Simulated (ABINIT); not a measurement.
Run report: HgTe, optical-spectrum calculation (part 2 of 2)

HgTe (2 atoms in the cell); Kohn-Sham DFT of a periodic cell, PBE, PseudoDojo NC SR PBE v0.4.1 standard, no spin polarisation (ABINIT 10.8.3); cutoff 952.4 eV, 6×6×6 k-mesh, fermi-dirac of 0.05 eV. The structure derives from an entry of the Crystallography Open Database.

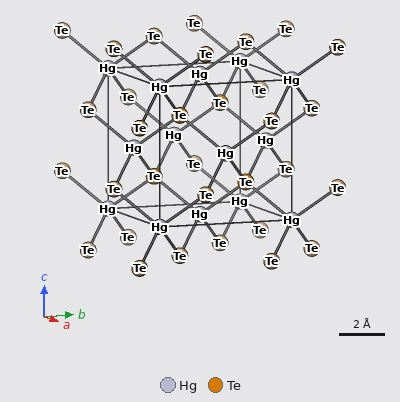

**Figure 1.** The structure (ball-and-stick view of the cell 4 times as large as that of the calculation, set on its symmetry axes, seen slightly off an axis; neighbours outside the cell are drawn fainter).

## Log, continued
```
 cartesian forces (hartree/bohr) at end:
    1     -0.00000000000000     0.00000000000000    -0.00000000000000
    2      0.00000000000000    -0.00000000000000     0.00000000000000
 frms,max,avg= 9.7949419E-31 1.3852140E-30   0.000E+00  0.000E+00  0.000E+00 h/b

 cartesian forces (eV/Angstrom) at end:
    1     -0.00000000000000     0.00000000000000    -0.00000000000000
    2      0.00000000000000    -0.00000000000000     0.00000000000000
 frms,max,avg= 5.0367616E-29 7.1230566E-29   0.000E+00  0.000E+00  0.000E+00 e/A
 length scales=  8.590675113300  8.590675113300  8.590675113300 bohr
              =  4.545989493146  4.545989493146  4.545989493146 angstroms
 Fermi (or HOMO) energy (hartree) =   0.19355   Average Vxc (hartree)=  -0.34394
 Eigenvalues (hartree) for nkpt=  28  k points:
 kpt#   1, nband= 22, wtk=  0.02778, kpt= -0.0833 -0.1667  0.0000 (reduced coord)
  -4.04628   -2.14748   -2.14748   -2.14748   -1.16745   -1.16744   -1.16744   -1.16715
  -1.16714   -0.25417   -0.08635   -0.08536   -0.08517   -0.06737   -0.06655    0.10623
   0.16836    0.17008    0.22788    0.32244    0.36306    0.36444
      occupation numbers for kpt#   1
   2.00000    2.00000    2.00000    2.00000    2.00000    2.00000    2.00000    2.00000
   2.00000    2.00000    2.00000    2.00000    2.00000    2.00000    2.00000    2.00000
   2.00000    1.99999    0.00000    0.00000    0.00000    0.00000
 prteigrs : prtvol=0 or 1, do not print more k-points.

--- !EnergyTerms
iteration_state     : {dtset: 1, }
comment             : Components of total free energy in Hartree
kinetic             :  1.04635627570116E+02
hartree             :  8.17356274962323E+01
xc                  : -5.22600364038841E+01
Ewald energy        : -1.44904694491684E+02
psp_core            :  5.39646724788434E+00
local_psp           : -2.42766322617961E+02
non_local_psp       : -2.33242611862434E+01
internal            : -2.71487592385539E+02
'-kT*entropy'       : -2.75238223466160E-06
total_energy        : -2.71487595137922E+02
total_energy_eV     : -7.38755381229050E+03
band_energy         : -3.33352187036694E+01
...

 Cartesian components of stress tensor (hartree/bohr^3)
  sigma(1 1)= -1.52110480E-04  sigma(3 2)=  0.00000000E+00
  sigma(2 2)= -1.52110480E-04  sigma(3 1)=  0.00000000E+00
  sigma(3 3)= -1.52110480E-04  sigma(2 1)=  0.00000000E+00

-Cartesian components of stress tensor (GPa)         [Pressure=  4.4752E+00 GPa]
- sigma(1 1)= -4.47524483E+00  sigma(3 2)=  0.00000000E+00
- sigma(2 2)= -4.47524483E+00  sigma(3 1)=  0.00000000E+00
- sigma(3 3)= -4.47524483E+00  sigma(2 1)=  0.00000000E+00

================================================================================
== DATASET  2 ==================================================================

--- !DatasetInfo
iteration_state: {dtset: 2, }
dimensions: {natom: 2, nkpt: 28, mband: 28, nsppol: 1, nspinor: 1, nspden: 1, mpw: 4455, }
cutoff_energies: {ecut:  35.0, pawecutdg:  -1.0, }
electrons: {nelect:   3.60000000E+01, charge:   0.00000000E+00, occopt:   3.00000000E+00, tsmear:   1.83747000E-03, }
meta: {optdriver: 0, ionmov: 0, optcell: 0, iscf: -3, paral_kgb: 0, }
...

 mkfilename : getden/=0, take file _DEN from output of DATASET   1.

 Exchange-correlation functional for the present dataset will be:
  GGA: Perdew-Burke-Ernzerhof functional - ixc=11
  J.P.Perdew, K.Burke, M.Ernzerhof, PRL 77, 3865 (1996)

 Real(R)+Recip(G) space primitive vectors, cartesian coordinates (Bohr,Bohr^-1):
 R(1)=  0.0000000  6.0745246  6.0745246  G(1)= -0.0823110  0.0823110  0.0823110
 R(2)=  6.0745246  0.0000000  6.0745246  G(2)=  0.0823110 -0.0823110  0.0823110
 R(3)=  6.0745246  6.0745246  0.0000000  G(3)=  0.0823110  0.0823110 -0.0823110
 Unit cell volume ucvol=  4.4829809E+02 bohr^3
 Angles (23,13,12)=  6.00000000E+01  6.00000000E+01  6.00000000E+01 degrees

 getcut: wavevector=  0.0000  0.0000  0.0000  ngfft=  48  48  48
         ecut(hartree)=     35.000   => boxcut(ratio)=   2.09804
--------------------------------------------------------------------------------

================================================================================

--- !BeginCycle
iteration_state: {dtset: 2, }
solver: {iscf: -3, nstep: 120, nline: 4, wfoptalg: 0, }
tolerances: {tolwfr: 1.00E-12, }
...

     iter   Etot(hartree)      deltaE(h)  residm     vres2
 Non-SCF case, kpt    1 ( -0.08333 -0.16667  0.00000), residuals and eigenvalues=
  3.27E-13  9.59E-13  5.39E-13  7.98E-13  2.92E-13  4.27E-13  2.75E-13  2.78E-13
  6.39E-13  3.51E-13  5.53E-13  2.62E-13  4.15E-13  2.15E-13  8.54E-13  2.60E-13
  4.61E-13  2.82E-13  3.53E-13  3.62E-13  8.36E-13  9.19E-13  9.74E-13  9.40E-13
  3.12E-13  9.33E-13  5.94E-11  5.15E-10
 -4.0463E+00 -2.1475E+00 -2.1475E+00 -2.1475E+00 -1.1674E+00 -1.1674E+00
 -1.1674E+00 -1.1671E+00 -1.1671E+00 -2.5417E-01 -8.6354E-02 -8.5360E-02
 -8.5173E-02 -6.7372E-02 -6.6552E-02  1.0623E-01  1.6836E-01  1.7008E-01
  2.2788E-01  3.2244E-01  3.6306E-01  3.6444E-01  4.7185E-01  4.8420E-01
  5.2944E-01  5.5296E-01  5.9180E-01  6.1813E-01
 prteigrs : prtvol=0 or 1, do not print more k-points.

--- !ResultsGS
iteration_state: {dtset: 2, }
comment   : Summary of ground state results
lattice_vectors:
- [  0.0000000,   6.0745246,   6.0745246, ]
- [  6.0745246,   0.0000000,   6.0745246, ]
- [  6.0745246,   6.0745246,   0.0000000, ]
lattice_lengths: [   8.59068,    8.59068,    8.59068, ]
lattice_angles: [ 60.000,  60.000,  60.000, ] # degrees, (23, 13, 12)
lattice_volume:   4.4829809E+02
convergence: {deltae:  0.000E+00, res2:  0.000E+00, residm:  9.977E-13, diffor:  0.000E+00, }
etotal    :  -2.71487595E+02
entropy   :   0.00000000E+00
fermie    :   1.93547460E-01
cartesian_stress_tensor: null
pressure_GPa: null
xred      :
- [  0.0000E+00,   0.0000E+00,   0.0000E+00, Hg]
- [  7.5000E-01,   7.5000E-01,   7.5000E-01, Te]
cartesian_forces: null
force_length_stats: {min: null, max: null, mean: null, }
...

 Integrated electronic density in atomic spheres:
 ------------------------------------------------
 Atom  Sphere_radius  Integrated_density
    1        2.00000         16.50799741
    2        2.00000         11.93789315
================================================================================

 ----iterations are completed or convergence reached----

 Mean square residual over all n,k,spin=   50.129E-14; max=  99.772E-14
 reduced coordinates (array xred) for    2 atoms
       0.000000000000      0.000000000000      0.000000000000
       0.750000000000      0.750000000000      0.750000000000

 cartesian coordinates (angstrom) at end:
    1      0.00000000000000     0.00000000000000     0.00000000000000
    2      4.82174999680108     4.82174999680108     4.82174999680108
 length scales=  8.590675113300  8.590675113300  8.590675113300 bohr
              =  4.545989493146  4.545989493146  4.545989493146 angstroms
 Eigenvalues (hartree) for nkpt=  28  k points:
 kpt#   1, nband= 28, wtk=  0.02778, kpt= -0.0833 -0.1667  0.0000 (reduced coord)
  -4.04628   -2.14748   -2.14748   -2.14748   -1.16745   -1.16744   -1.16744   -1.16715
  -1.16714   -0.25417   -0.08635   -0.08536   -0.08517   -0.06737   -0.06655    0.10623
   0.16836    0.17008    0.22788    0.32244    0.36306    0.36444    0.47185    0.48420
   0.52944    0.55296    0.59180    0.61813
      occupation numbers for kpt#   1
   2.00000    2.00000    2.00000    2.00000    2.00000    2.00000    2.00000    2.00000
   2.00000    2.00000    2.00000    2.00000    2.00000    2.00000    2.00000    2.00000
   2.00000    1.99999    0.00000    0.00000    0.00000    0.00000    0.00000    0.00000
   0.00000    0.00000    0.00000    0.00000
 prteigrs : prtvol=0 or 1, do not print more k-points.

--- !EnergyTerms
iteration_state     : {dtset: 2, }
comment             : Components of total free energy in Hartree
kinetic             :  1.04635627556299E+02
hartree             :  8.17356274962323E+01
xc                  : -5.22600364038841E+01
Ewald energy        : -1.44904694491684E+02
psp_core            :  5.39646724788434E+00
local_psp           : -2.42766322617961E+02
non_local_psp       : -2.33242615386966E+01
internal            : -2.71487592751810E+02
'-kT*entropy'       : -2.75238213812433E-06
total_energy        : -2.71487595504192E+02
...

--- !EnergyTermsDC
iteration_state     : {dtset: 2, }
comment             : '"Double-counting" decomposition of free energy'
band_energy         : -3.33352186751004E+01
Ewald energy        : -1.44904694491684E+02
psp_core            :  5.39646724788434E+00
xc_dc               : -9.86441464666493E+01
internal            : -2.71487592385549E+02
'-kT*entropy'       : -2.75238213812433E-06
total_energy_dc     : -2.71487595137931E+02
...

================================================================================
== DATASET  3 ==================================================================

--- !DatasetInfo
iteration_state: {dtset: 3, }
dimensions: {natom: 2, nkpt: 28, mband: 24, nsppol: 1, nspinor: 1, nspden: 1, mpw: 4455, }
cutoff_energies: {ecut:  35.0, pawecutdg:  -1.0, }
electrons: {nelect:   3.60000000E+01, charge:   0.00000000E+00, occopt:   3.00000000E+00, tsmear:   1.83747000E-03, }
meta: {optdriver: 8, wfk_task: 7, }
...

 mkfilename : getwfk/=0, take file _WFK from output of DATASET   2.

 Exchange-correlation functional for the present dataset will be:
  GGA: Perdew-Burke-Ernzerhof functional - ixc=11
  J.P.Perdew, K.Burke, M.Ernzerhof, PRL 77, 3865 (1996)

--------------------------------------------------------------------------------

 Computation of velocity matrix elements (DDK)

 Parameters extracted from the Abinit header:
    ecut:     35.0
    nkpt:    864
    mband:   28
    nsppol:  1
    nspinor: 1
    useylm:  0
    inclvkb: 2
    bmin: 1, bmax: 28
    Computing diagonal and off-diagonal matrix elements
    Between band index bmin: 1, bmax: 28

== END DATASET(S) ==============================================================
================================================================================

 -outvars: echo values of variables after computation  --------
            acell      8.5906751133E+00  8.5906751133E+00  8.5906751133E+00 Bohr
           etotal1    -2.7148759514E+02
           etotal2    -2.7148759514E+02
           etotal3     0.0000000000E+00
            fcart1    -6.9260698063E-31  1.3852139613E-30 -6.9260698063E-31
                       6.9260698063E-31 -1.3852139613E-30  6.9260698063E-31
            fcart3     0.0000000000E+00  0.0000000000E+00  0.0000000000E+00
                       0.0000000000E+00  0.0000000000E+00  0.0000000000E+00
            rprim      0.0000000000E+00  7.0710678120E-01  7.0710678120E-01
                       7.0710678120E-01  0.0000000000E+00  7.0710678120E-01
                       7.0710678120E-01  7.0710678120E-01  0.0000000000E+00
           strten1    -1.5211047989E-04 -1.5211047989E-04 -1.5211047989E-04
                       0.0000000000E+00  0.0000000000E+00  0.0000000000E+00
           strten3     0.0000000000E+00  0.0000000000E+00  0.0000000000E+00
                       0.0000000000E+00  0.0000000000E+00  0.0000000000E+00
           xangst      0.0000000000E+00  0.0000000000E+00  0.0000000000E+00
                       4.8217499968E+00  4.8217499968E+00  4.8217499968E+00
             xred      0.0000000000E+00  0.0000000000E+00  0.0000000000E+00
                       7.5000000000E-01  7.5000000000E-01  7.5000000000E-01
 Calculation completed.
```

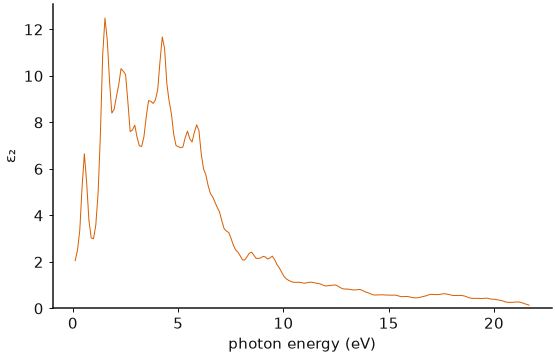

**Figure 2.** Imaginary part of the dielectric function (first component that the program prints). The highest peak, 12.5, lies at 1.52 eV.

The run was set up as follows.

## The input
```
# Datasets
ndtset 3

# Pseudopotentials
pp_dirpath "./"
pseudos "Hg.upf, Te.upf"

# Structure
acell 8.5906751133 8.5906751133 8.5906751133
rprim
     0.0000000000     0.7071067812     0.7071067812
     0.7071067812     0.0000000000     0.7071067812
     0.7071067812     0.7071067812     0.0000000000
ntypat 2
znucl 80 52
natom 2
typat 1 2
xred
            0.0            0.0            0.0
            3/4            3/4            3/4

# Plane-wave basis
ecut 35.0

# k points
ngkpt 6 6 6
nshiftk 4
shiftk
     0.5000000000     0.5000000000     0.5000000000
     0.5000000000     0.0000000000     0.0000000000
     0.0000000000     0.5000000000     0.0000000000
     0.0000000000     0.0000000000     0.5000000000
istwfk *1

# Exchange and correlation
ixc 11

# Bands and occupations
occopt 3
tsmear 0.00183747

# SCF cycle
nstep 80

# Output
iomode 3
prteig 0
prtebands 0

# Dataset 1: ground state
nband1 22
tolvrs1 1.0e-12
prtden1 1
prtwf1 0
kptopt1 1

# Dataset 2: empty bands at fixed density
iscf2 -3
getden2 1
nband2 28
nbdbuf2 4
tolwfr2 1.0e-12
nstep2 120
prtden2 0
kptopt2 1

# Dataset 3: wave functions and velocity matrix elements in the full zone
optdriver3 8
wfk_task3 "wfk_optics_fullbz"
getwfk3 2
nband3 24
kptopt3 1
prtevk3 1
inclvkb3 2
```

## File optic.abi
```
&FILES
 ddkfile_1 = 'runo_DS3_1_EVK.nc',
 ddkfile_2 = 'runo_DS3_2_EVK.nc',
 ddkfile_3 = 'runo_DS3_3_EVK.nc',
 wfkfile = 'runo_DS3_WFK.nc'
/
&PARAMETERS
 broadening = 0.007350,
 domega = 0.002,
 maxomega = 0.8,
 scissor = 0.000000,
 tolerance = 0.002
/
&COMPUTATIONS
 num_lin_comp = 1,
 lin_comp = 11,
 num_nonlin_comp = 0
/
```

Launch command:
```bash
abinit run.abi > log 2>&1
optic optic.abi > optic.log 2>&1
```

## Results in brief

- outcome: converged
- space group (tolerance 0.01 Å): F-43m (216)
- electrons treated: 36
- free energy: −7387.5538 eV
- Fermi energy of the self-consistent step: 5.267 eV
- pressure: 4.48 GPa
- largest force (length of the vector): under 0.001 eV/Å
- hardware: 1 thread of Intel Xeon @ 2.50GHz (Skylake/Cascade Lake), 189 GiB of memory available, shared host

## Notes

Points of doubt noted for this run: no intraband term. Spin–orbit coupling is left out, which matters for Hg.
